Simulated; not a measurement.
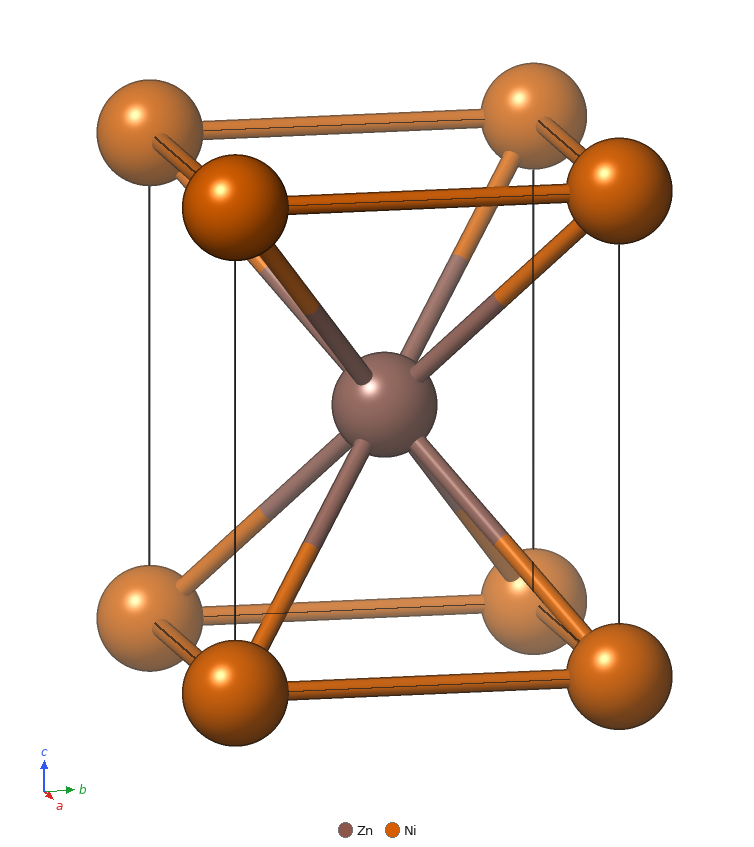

The image is a ball-and-stick drawing of a crystal, viewed slightly off an axis. The conventional unit cell is outlined; an atom on or near a face, edge or corner is repeated at each equivalent position.

What is this?

- The material is ZnNi.
- The symmetry is that of P4/mmm (No. 123), on a primitive tetragonal lattice.
- Type of structure: CuAu (L1₀) type.
- The cell comprises 1 formula unit: 1 Zn, 1 Ni.
- The coordination shell of Zn holds eight Ni and four Zn in a cuboctahedral arrangement. The coordination shell of Ni holds eight Zn and four Ni in a cuboctahedral arrangement.
- The bonds build a three-dimensional framework.

Starting structure: a structure as deposited in the Crystallography Open Database. It was relaxed with DFT PBEsol, scalar-relativistic, plane waves, PAW under a constraint or pressure on the cell, so some stress remains.

Cost: the PBEsol cell relaxation behind this (2 atoms in its input) took 96 s (wall time) on one thread of Arm Neoverse V1, with a peak memory of 0.54 GiB. The host was shared, and the program was a development build.
